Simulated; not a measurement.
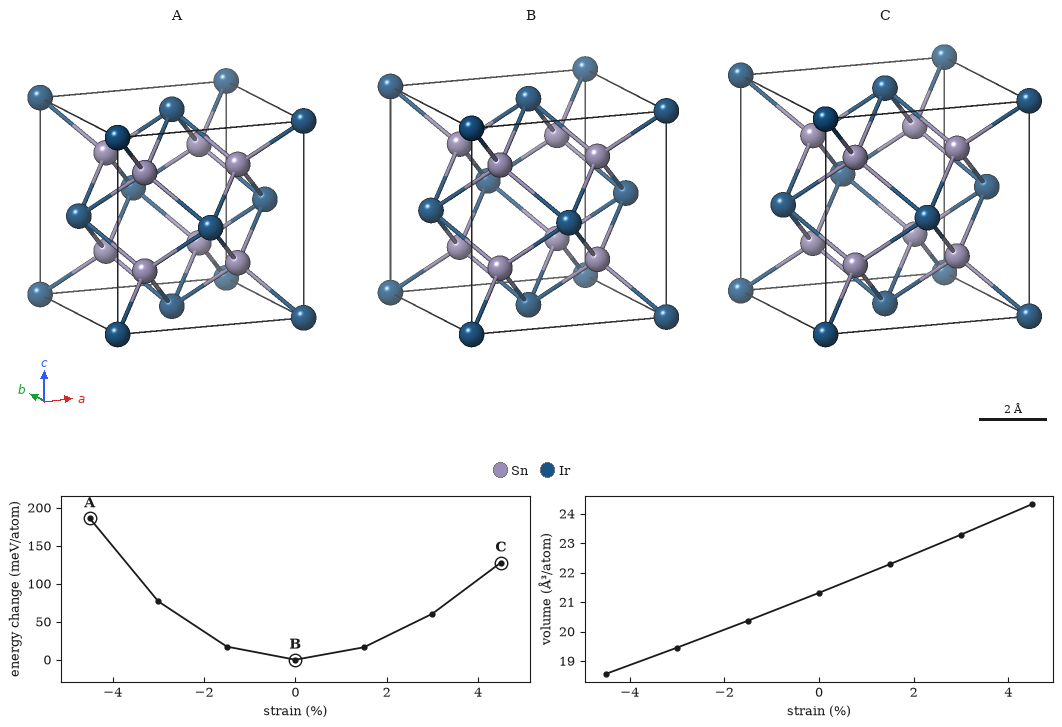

Members of a series of calculations on crystalline Sn2Ir (set up in Fm-3m), marked on the first curve. The picture is a ball-and-stick view of the conventional cell (2 times the calculation's cell), seen slightly off an axis. Lengths and directions refer to the drawn axes.

These are results of DFT PBEsol, scalar-relativistic, plane waves, PAW, not measurements. (plane-wave cutoff 420 eV; k-point mesh 8 × 8 × 6; occupations gaussian; smearing width 0.1 eV; no spin polarisation)

Describe the series.

Answer. Equal strain along all axes, cell held, atoms relaxed. A (strain −4.5 %): energy change 186 meV/atom, volume 18.56 Å³ per atom. B (strain 0.0 %): energy change 0.0 meV/atom, volume 21.31 Å³ per atom. C (strain 4.5 %): energy change 128 meV/atom, volume 24.32 Å³ per atom. The rest compares A with C. The volume changes by +31.0 %, with a = b = c 6.062 → 6.633 Å (+9.4 %). Some distances before and after: Ir–Sn 2.625 → 2.872 Å.

Run times: 7 of the runs behind this (PBEsol single point; inputs of 6 atoms) needed 38 to 65 s of wall time each (median 43 s), on one thread of Arm Neoverse N1. The hosts were shared, and the program was a development build.
